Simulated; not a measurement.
## Band-structure calculation, with input and output: CuPt

The run: band-structure calculation of CuPt (2 atoms in the cell). Method and program: DFT, r2SCAN, all-electron PAW with datasets made for the crystal, scalar-relativistic, no spin polarisation.

The structure derives from a Materials Project entry. It belongs to a series of runs on one base structure; here: datasets made for the crystal in place of LAPW.

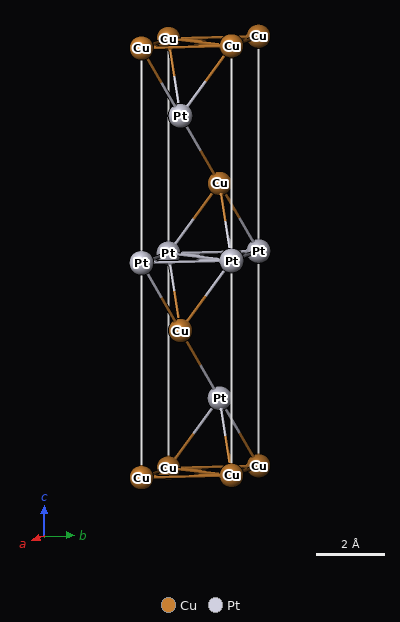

*The input geometry (ball-and-stick view of the cell 3 times as large as that of the calculation, set on its symmetry axes, seen slightly off an axis).*

Near neighbours in the crystal (not all of them lie inside the picture): Cu has 6 Cu at 2.72 Å and 6 Pt at 2.64 Å; Pt has 6 Cu at 2.64 Å and 6 Pt at 2.72 Å.

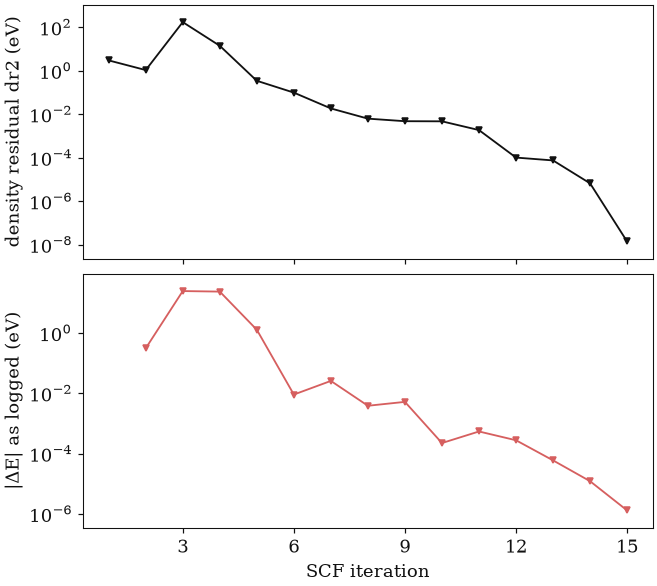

*Convergence of the self-consistent field: density residual dr2 and size of the energy change against the SCF iteration.*

The residual comes down, with one marked jump up, by a factor of about 150, at step 3.

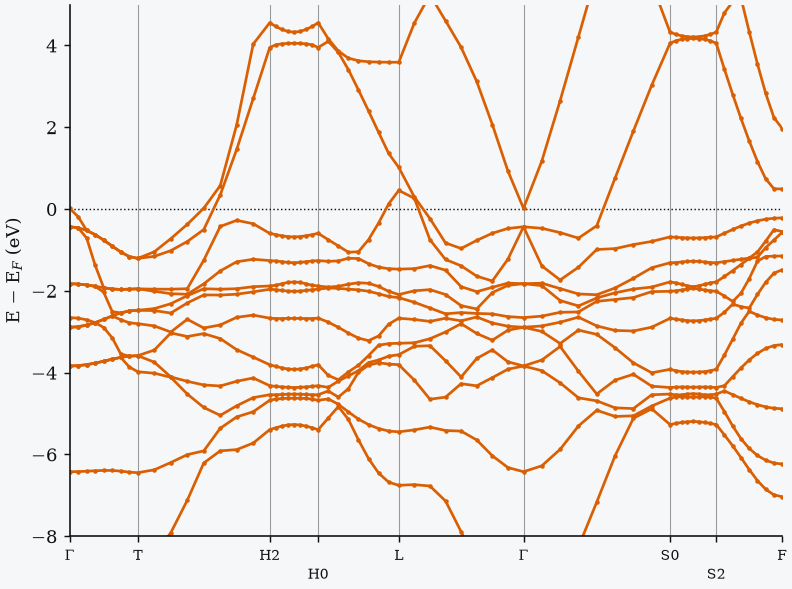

*Band structure along Γ–T–H2–H0–L–Γ–S0–S2–F, with energies from the Fermi level.*

Bands cross the Fermi level: a metal at this level of theory.

The input and output of the run follow.

Input
```yaml
crystal:
  lattice:
    - [1.3622969706, 0.7865225227, 4.24445499]
    - [-1.3622969706, 0.7865225227, 4.24445499]
    - [0.0, -1.5730450454, 4.24445499]
  atoms:
    - { symbol: Cu, position: [0.0, 0.0, 0.0] }
    - { symbol: Pt, position: [0.5, 0.5, 0.5] }
kpoints:
  mp_grid: { grid: [17, 17, 17] }
  band_path:
    path:
      - [0.0, 0.0, 0.0]
      - [0.5, 0.5, 0.5]
      - [0.8104411507, 0.1895588493, 0.5]
      - [0.5, -0.1895588493, 0.1895588493]
      - [0.5, 0.0, 0.0]
      - [0.0, 0.0, 0.0]
      - [0.3447794247, -0.3447794247, 0.0]
      - [0.6552205753, 0.0, 0.3447794247]
      - [0.5, 0.0, 0.5]
    npoints: 8
scf:
  occupations: { method: fermi_dirac, width: 0.08 }
hamiltonian:
  xc: r2scan
  pseudopotentials: { kind: all_electron, datasets: crystal }
output:
  forces: true
  stress: true
  eigenvalues: true
  efg: { contact_densities: true }
```

Run as:
```bash
dft run input.yaml --threads 1 --pin off --max-ram 2048MiB --backend cpu --events-out ev --progress --plain --runs-dir out
```

Output
```
basis.fft_grid_basis auto: the FFT boxes are laid along the combinations [[1, 0, -1], [0, 1, -1], [0, 0, 1]] of the cell's own vectors, 2.725, 2.725 and 4.527 Å long. The dense box has 20×20×36 points. Along the cell's own vectors, as sized, it would have 36×36×36, 3.24 times as many. Of the 12 symmetry operations that the crystal satisfies within crystal.symmetry.tolerance (time reversal apart; of a slab, those that keep its plane) the dense box along the cell's own vectors carries 12, and the one as laid loses 8 of those. basis.fft_grid_basis: typed keeps the cell's own vectors: state it where this run's energies or levels are differenced outside the engine with another run's, or held beside a run that keeps those vectors.
hamiltonian.pseudopotentials.datasets: crystal makes datasets for this crystal and solves the spheres of its atoms anew in each pass: cutoff 280.0 eV, the density's 1960.0 eV; recipe 7d557359b8c0.33.16, for an error of 0.50 meV an atom under PBE, 1.0 meV for the cell; an energy difference from a run of another recipe may be off by several times the error for the cell, under r2SCAN by more, where some 0.1 meV an atom stays at smaller errors; Cu in spheres of 1.291 Å, 11 of its electrons in bands; Pt in spheres of 1.344 Å, 18 of its electrons in bands
Pt: output.efg is read without spin–orbit coupling, which moves field gradients at and beside such atoms by some per cent and up to a factor of two; PAW files take it under magnetization.noncollinear and magnetization.spin_orbit
Engine: dft, x86_64-unknown-linux-gnu
Pseudopotentials: kind: all_electron
Pseudopotential: Cu, paw, valence charge 11, recommended cutoff 280 eV (normal), crystal/all_electron/r2scan/scalar/gaussian/Cu, Koelling and Harmon's equation, gaussian nucleus
Pseudopotential: Pt, paw, valence charge 18, recommended cutoff 280 eV (normal), crystal/all_electron/r2scan/scalar/gaussian/Pt, Koelling and Harmon's equation, gaussian nucleus
Functional definition: r2SCAN
  parameter k0 = 0.174
  parameter k1 = 0.065
  parameter a1 = 4.9479
  exchange = r2scan_x(k0 = k0, k1 = k1, a1 = a1)
  correlation = r2scan_c
Crystal: 2 atoms, lattice volume = 27.287 Å³
Basis set: ecut = 280 eV, 287 PW (Γ), FFT grids on a1−a3, a2−a3, a3, exchange–correlation on 60×60×108 points (27 copies of the dense FFT grid, shifted against one another)
Bands: 19, of which v1, the nominal top of the filled ones, is band 15 counted from 1 (14 counted from 0)
Symmetry: 12 space group operations
Space group: R-3m (ITA 166), of the structure as read, at distance tolerance 3.0e-5 Å
k-points: 489 of 4913
Non-local potential: Cu, projectors of the file, l = 0: 1, l = 1: 1, l = 2: 2
Non-local potential: Pt, projectors of the file, l = 0: 2, l = 1: 2, l = 2: 2
PAW form: soft (Blöchl's): semilocal exchange-correlation on the pseudo side does not see the compensation charge
PAW one-centre angular grid: Cu, 590 points (default); XC on its mesh's 1905 points in the sphere
PAW one-centre angular grid: Pt, 590 points (default); XC on its mesh's 1809 points in the sphere
Initial density: superposition of atomic densities (neutral atoms: chi_scale 0, normalization atom)
Initial wavefunctions: pseudopotential atomic-orbital guess
Functional: x = r2scan, c = r2scan; τ floored in thin density (d = 2e-4 eV/Å³)
iter 1 solved again at ethr=9.97e-3 eV; its pass at ethr=1.00e-1 eV (dr2=2.89e0 eV) is discarded
SCF iter   1: F=—  HF=-546057.907304 eV  |F-HF|=—  |Δ(HF+E_count)|=         —  Δρ=1.11e-1  dr2=2.98e0  dr2_τ=5.91e-3  ethr=9.97e-3  ⟨swp⟩=2.3  Hψ=47297  notcnv=0
preconditioner: auto → none  [metal: Δε(μ)=0.004 eV  Ē_g=10.637 eV  σ=0.080 eV  W_gap=0.01  n_scr=8 (ndim 8)  ℏωp=32.6 eV  f_vac=0.000  D(μ)=1.26/eV (n_scr^D=14)  sad-step TF]
SCF iter   2: F=—  HF=-546057.596777 eV  |F-HF|=—  |Δ(HF+E_count)|=   3.11e-1  Δρ=5.69e-2  dr2=1.07e0  dr2_τ=3.43e-3  ethr=9.97e-3  ⟨swp⟩=3.0  Hψ=21610  notcnv=0  defer=2
SCF iter   3: F=—  HF=-546082.190002 eV  |F-HF|=—  |Δ(HF+E_count)|=    2.46e1  Δρ=6.74e-1  dr2=1.72e2  dr2_τ=3.90e-1  ethr=3.69e-3  ⟨swp⟩=4.4  Hψ=31251  notcnv=0  defer=3  recentre
SCF iter   4: F=—  HF=-546058.570954 eV  |F-HF|=—  |Δ(HF+E_count)|=    2.36e1  Δρ=1.86e-1  dr2=1.40e1  dr2_τ=5.08e-2  ethr=3.69e-3  ⟨swp⟩=4.1  Hψ=28923  notcnv=0
SCF iter   5: F=—  HF=-546057.286212 eV  |F-HF|=—  |Δ(HF+E_count)|=    1.28e0  Δρ=2.70e-2  dr2=3.44e-1  dr2_τ=5.82e-3  ethr=3.69e-3  ⟨swp⟩=3.6  Hψ=25156  notcnv=0  defer=15
SCF iter   6: F=—  HF=-546057.277157 eV  |F-HF|=—  |Δ(HF+E_count)|=   9.06e-3  Δρ=1.93e-2  dr2=9.83e-2  dr2_τ=1.46e-4  ethr=1.19e-3  ⟨swp⟩=2.6  Hψ=22406  notcnv=0  defer=11
SCF iter   7: F=—  HF=-546057.302843 eV  |F-HF|=—  |Δ(HF+E_count)|=   2.57e-2  Δρ=8.96e-3  dr2=1.84e-2  dr2_τ=1.47e-4  ethr=3.39e-4  ⟨swp⟩=2.7  Hψ=19124  notcnv=0  defer=15
SCF iter   8: F=—  HF=-546057.306689 eV  |F-HF|=—  |Δ(HF+E_count)|=   3.85e-3  Δρ=5.11e-3  dr2=6.24e-3  dr2_τ=1.46e-5  ethr=6.35e-5  ⟨swp⟩=2.4  Hψ=17930  notcnv=0  defer=13
SCF iter   9: F=—  HF=-546057.311869 eV  |F-HF|=—  |Δ(HF+E_count)|=   5.18e-3  Δρ=4.50e-3  dr2=4.76e-3  dr2_τ=5.76e-5  ethr=2.15e-5  ⟨swp⟩=2.0  Hψ=20298  notcnv=0  defer=4
SCF iter  10: F=—  HF=-546057.311646 eV  |F-HF|=—  |Δ(HF+E_count)|=   2.23e-4  Δρ=3.93e-3  dr2=4.70e-3  dr2_τ=4.73e-5  ethr=1.64e-5  ⟨swp⟩=2.0  Hψ=16683  notcnv=0  defer=3
SCF iter  11: F=—  HF=-546057.311106 eV  |F-HF|=—  |Δ(HF+E_count)|=   5.40e-4  Δρ=2.10e-3  dr2=1.86e-3  dr2_τ=1.33e-5  ethr=1.62e-5  ⟨swp⟩=2.0  Hψ=16612  notcnv=0  defer=3
iter 12 solved again at ethr=3.38e-7 eV; its pass at ethr=6.40e-6 eV (dr2=9.80e-5 eV) is discarded
SCF iter  12: F=—  HF=-546057.310830 eV  |F-HF|=—  |Δ(HF+E_count)|=   2.76e-4  Δρ=4.51e-4  dr2=1.01e-4  dr2_τ=1.12e-6  ethr=3.38e-7  ⟨swp⟩=2.0  Hψ=36744  notcnv=0  defer=4
SCF iter  13: F=—  HF=-546057.310770 eV  |F-HF|=—  |Δ(HF+E_count)|=   5.94e-5  Δρ=4.09e-4  dr2=7.47e-5  dr2_τ=2.82e-7  ethr=3.38e-7  ⟨swp⟩=2.9  Hψ=17798  notcnv=0  defer=2
SCF iter  14: F=—  HF=-546057.310758 eV  |F-HF|=—  |Δ(HF+E_count)|=   1.21e-5  Δρ=1.30e-4  dr2=6.60e-6  dr2_τ=2.52e-9  ethr=2.58e-7  ⟨swp⟩=2.0  Hψ=16574  notcnv=0  defer=3
SCF iter  15: F=-546057.310757 eV  HF=-546057.310757 eV  |F-HF|=1.02e-8  |Δ(HF+E_count)|=   1.30e-6  Δρ=4.63e-6  dr2=1.40e-8  dr2_τ=2.78e-10  ethr=2.28e-8  ⟨swp⟩=2.2  Hψ=16657  notcnv=0  defer=2
SCF 1 converged in 15 iterations: F = -546057.310759 eV  dr2 = 1.40e-8
  Residual-converged pass: ⟨swp⟩=4.0  Hψ=27210  notcnv=0  max |occ|·‖R‖ = 4.8e-6 eV (tolerance 5.3e-6 eV)  dr2=1.07e-8  dr2_τ=3.23e-10  dr2_onsite=4.49e-8  max |Δocc| = 3.2e-9
  greatest PAW one-centre occupation: 0.996 electrons in one spin orbital (limit 2), on the Pt atom at site 1 (counted from 0), in its partial waves of l = 1
NSCF: frozen V_eff on 65 k-points
SCF converged after 15 iterations
Free energy (F): -546057.310759 eV
Harris-Foulkes:  -546057.310759 eV  (|F-HF|=1.02e-8)
Internal energy: -546057.296118 eV  (E = F + TS)
E sigma→0 (E₀):  -546057.303438 eV
Entropy (-TS):   -0.014641 eV (-7.320 meV/atom)
Past the cutoff: the bands carry plane waves up to 2.50 times it, of which those up to 1.5 times it add -0.000863 eV an atom, each by itself; the spheres take 0.001146 eV an atom off the energy for waves past 2.50 times it
Past the cutoffs: a stress includes 0.0081 GPa for waves and charges beyond them, in addition to the slope of what the spheres take
In the spheres:  the bands' charges fall short by 2.0e-6 e at most (sound up to 1e-3)
Fermi energy:    22.728097 eV
--- Per-component energies (eV) ---
  E_band       = 66.941445
  E_kinetic    = 328.118844
  E_local      = -1714.402082  (includes V_loc(G=0)·N_el)
  E_nonlocal   = 229.257013
  E_hartree    = 926.723653
  E_xc         = -107.350070
  E_vxc        = -153.858614  (∫ρ·V_xc dr)
  E_paw        = -549697.533943  (= ΣΔE_a)
  E_vpaw       = -8212.158734  (= ΣTr[D̂ρ^β])
  E_vtau       = 11.714445  (kinetic-family band-sum trace: ∫τ·v_τ [+ j·A + Jᵃ·Aᵃ] dr)
  E_ewald      = -3746.933975
  E_smearing   = -0.014641  (= −TS)
  E_closure    = 7724.824444  (closes the sum)
  Σ components = -546057.310759   (vs F -546057.310759, Δ=0.00e0)
  The terms above E_closure are by the made datasets' own strengths, without shells solved beside the bands.
--- Forces (eV/Å), atoms counted from 1 ---
  atom   1  Cu    -0.00000000     0.00000000    -0.00000000
  atom   2  Pt    -0.00000000     0.00000000    -0.00000000
  max |Σ_I F_I| component: 2.08e-29 eV/Å
--- Stress (GPa, compression-positive) ---
       -1.097992      -0.000000       0.000000
       -0.000000      -1.097992      -0.000000
        0.000000       0.000000       0.417339
  P = ⅓ Tr σ = -0.5929 GPa (-5.929 kbar)
--- PAW observables at the nuclei: V_zz in 10²¹ V/m², potentials from the cell's mean, atoms counted from 1 ---
  atom   1  Cu V_zz =    -2.554623   η = 0.0000   by run symmetry: allowed
            electrostatic potential = -3768.966538 V   contact ρ = 147400.602946 e/Å³
  atom   2  Pt V_zz =    -0.080683   η = 0.0000   by run symmetry: allowed
            electrostatic potential = -16123.474137 V   contact ρ = 12052478.588677 e/Å³
--- Band table (eV; the first three rows and the last of 489) ---
  k-point 0: bands = ["-77.7328", "-31.2327", "-31.1830", "-31.1830", "12.7698", "16.3063", "18.8914", "18.8914", "19.8384", "19.8384", "20.0747", "20.9034", "20.9034", "22.2956", "22.2956", "22.7465", "28.9369"]
  k-point 1: bands = ["-77.7317", "-31.2307", "-31.1994", "-31.1870", "12.9019", "16.3970", "18.8207", "18.9827", "19.7751", "19.8615", "20.0961", "20.8672", "20.9164", "21.5552", "22.2590", "23.5944", "28.9708"]
  k-point 2: bands = ["-77.7285", "-31.2461", "-31.2248", "-31.1983", "13.2875", "16.6552", "18.6349", "19.2427", "19.5613", "19.9308", "20.1558", "20.7338", "20.8561", "20.9613", "22.1543", "24.6637", "29.1010"]
  k-point 488: bands = ["-77.7317", "-31.2334", "-31.1994", "-31.1871", "14.2371", "16.3375", "18.7257", "19.0214", "19.2467", "19.8859", "20.2499", "20.2833", "20.7273", "20.7716", "21.5470", "21.6658", "35.8895"]
```

Key numbers

- outcome: converged
- space group (tolerance 0.01 Å): R-3m (166)
- electrons in bands (core shells apart): 29
- free energy: −546057.3108 eV
- Fermi energy: 22.728 eV
- pressure: −0.59 GPa
- field gradient V_zz (10²¹ V/m²): Cu −2.55, Pt −0.0807
- electronic character: metal
- largest force (length of the vector): under 0.001 eV/Å
- hardware: 1 thread of Intel Xeon (Sapphire Rapids), 64 GiB of memory available, shared host
- wall time: 1.8 min
- peak memory: 1.5 GiB

Remarks

The program warns: the field gradients leave out spin–orbit coupling. Spin–orbit coupling is left out, which matters for Pt.
